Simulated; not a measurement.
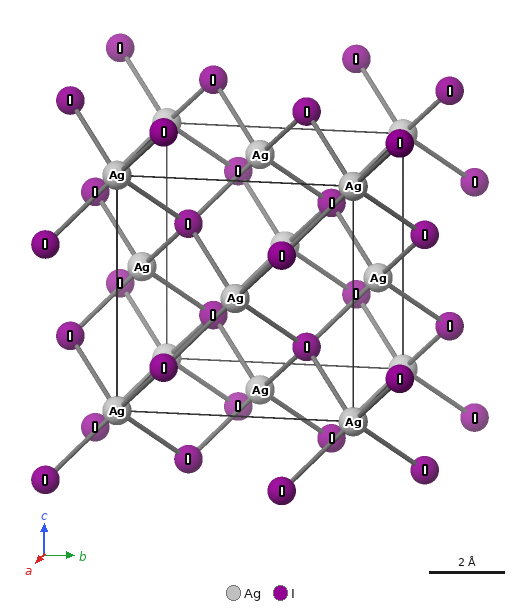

The starting point is a symmetric starting cell of AgI. Style: ball-and-stick. Shown: the conventional cell (4 times the calculation's cell), slightly off an axis. Lengths and directions refer to the drawn axes.

The calculation used DFT PBE, scalar-relativistic, plane waves, PAW. (plane-wave cutoff 420 eV; k-point mesh 8 × 8 × 8; occupations gaussian; smearing width 0.02 eV; no spin polarisation)

The variant: Atoms are displaced by 0.08 Å: Ag 0.08 Å along −c, I 0.08 Å along +c. No relaxation follows. The starting cell wasn't computed here and needn't be at equilibrium, so the pressure needn't be due to the change alone.

Q: What is the effect?

A: Some distances before and after: Ag–I 2.803 → 2.719 to 2.892 Å. The space group (tolerance 0.01 Å) goes from F-43m (No. 216) to Imm2 (No. 44). The pressure is 2.5 GPa (not all of it need come from the change, since the unchanged cell can be under pressure at this level too). The principal stresses (compression positive) are 4.4 GPa along [1 −1 0], 2.3 GPa along c, 0.9 GPa along [1 1 0]. The largest forces, 0.38 eV/Å, act on Ag and I; on the Ag atom it points along +c. The forces point straight back along the displacements (cosine −1.00).

Time and hardware: the PBE single point behind this (2 atoms in its input) took 16 s on one thread (processor not recorded). Launch command: `dft run input.yaml --threads 1 --pin off --max-ram 1331MiB --backend cpu --events-out ev --progress --plain --runs-dir out`. The program was a development build.
